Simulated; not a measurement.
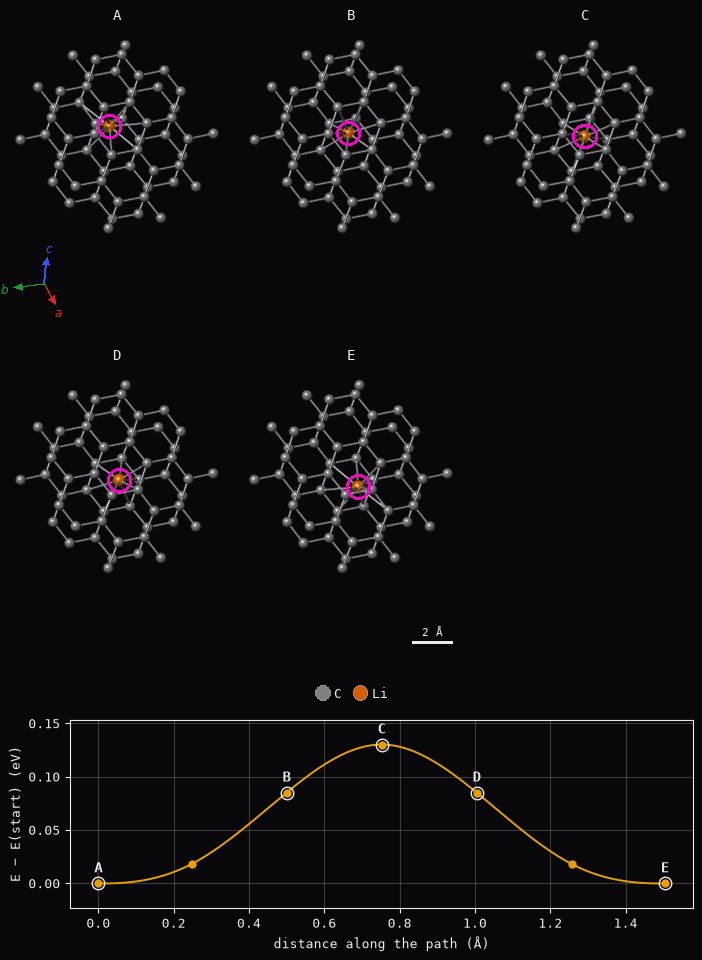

NEB run on a defect cell of composition LiC32 (33 atoms in the cell). Images are numbered from 0 (start) to 6 (end). Frames A to E are images 0, 2, 3, 4, 6. Style: ball-and-stick. Shown: the atoms within 4.9 Å of the middle of the path, from a free direction. The moving atom is ringed, with any periodic copies. Bonds to atoms that aren't drawn are left out.

These are results of DFT PBE+D3(BJ), scalar-relativistic, plane waves, PAW, not measurements. Set-up: plane-wave cutoff 420 eV; k-point mesh 2 × 2 × 2; Gaussian smearing 0.02 eV; 5 movable images; climbing image.

> What happens along the path, and what is the barrier?

The barrier is about 0.130 eV in both directions, with image 3 at the top; the ends have the same energy. The Li atom travels furthest, 1.44 Å from end to end, along [3 −1 −1], on a straight line. At the highest image its nearest neighbour (C) is 2.02 Å away, against 2.01 Å at the start, and the surrounding atoms stand up to 0.05 Å off the mean of their end positions. The band is converged.

Limits of the set-up: the k-point mesh may be coarse for a cell with partly filled bands; the periodic images lie only 6.6 Å apart, so the values are limited by the cell's size.

Time and hardware: the PBE+D3(BJ) path search behind this (33 atoms in its input) needed 2.3 min of wall time on 4 threads of Arm Neoverse V1, with a peak memory of 1.4 GiB. Command: `dft run input.yaml --threads 4 --pin off --max-ram 10240MiB --backend cpu --events-out ev --progress --plain --runs-dir out`. The host was shared, so the time is rough. The program was a development build.
